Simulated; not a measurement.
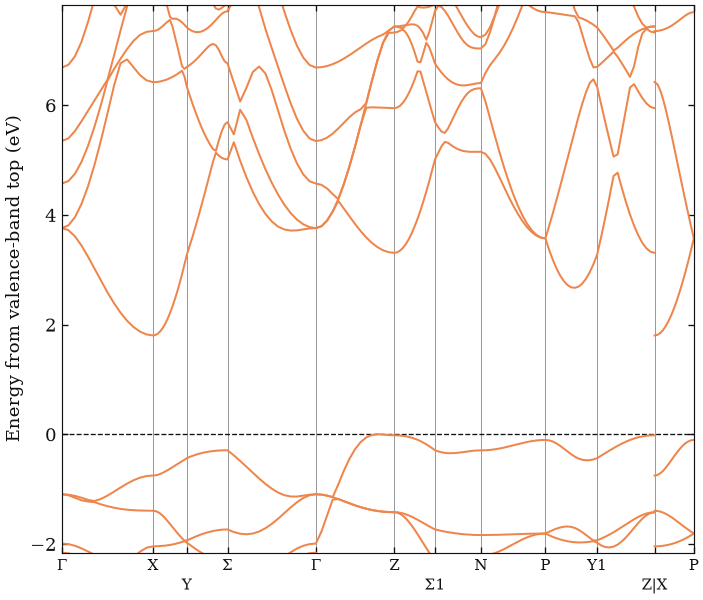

Band structure. Energies are counted from the top of the valence band.

Question: Which system does the plot belong to?
A. CsGeBr$_{3}$, space group R3m (No. 160), 5 atoms in the primitive cell (a = 7.939 Å, c = 10.005 Å (hexagonal axes)); PBEsol+SOC
B. TiW, space group Cmmm, 2 atoms in the primitive cell (a = 2.76 Å, b = 2.76 Å, c = 4.47 Å, α = 90.00°, β = 90.00°, γ = 109.49°); PBEsol
C. SrC$_{2}$, space group I4/mmm (No. 139), 3 atoms in the primitive cell (a = 4.114 Å, c = 6.766 Å (tetragonal axes)); PBEsol

Answer: C. The material is gapped. The gap along this path is 1.80 eV and indirect, from the valence-band top between Γ and Z to the conduction-band bottom at X; the smallest direct gap is 2.55 eV, at X. At Z the top valence band lies only 0.02 eV lower. The top valence band spans 1.2 eV and the lowest conduction band 3.5 eV. The direct gaps are 3.67 eV at P, 3.71 eV at Y and 5.30 eV at Σ. A body-centred tetragonal lattice: the path Γ–X–Y–Σ–Γ–Z–Σ1–N–P–Y1–Z|X–P runs through the special points of its Brillouin zone.

Method: PBEsol, built-in PAW, no spin polarisation, no spin-orbit coupling, 9×9×9 k mesh, 420 eV cutoff.

The PAW data sets were made with another functional. LDA, GGA and most meta-GGA functionals understate gaps. The cell is at 5 GPa in this functional. In reduced coordinates of the cell that was run, X is (0, 0, 0.5), Y is (−0.185, 0.185, 0.5), Σ is (−0.342, 0.342, 0.342), Z is (0.5, 0.5, −0.5), Σ1 is (0.342, 0.658, −0.342), N is (0, 0.5, 0), P is (0.25, 0.25, 0.25) and Y1 is (0.5, 0.5, −0.185).

Wall time of the runs: PBEsol band structure (2 runs, 2 to 3 atoms), 6.9 to 10 s each on 1 to 2 threads; PBEsol band structure with spin-orbit coupling (5 atoms), 71 s on 2 threads. They ran on various AMD EPYC and Intel Xeon processors. The times give a sense of scale, and aren't a controlled comparison. The hosts were shared, so the times are rough. The program was a development build.
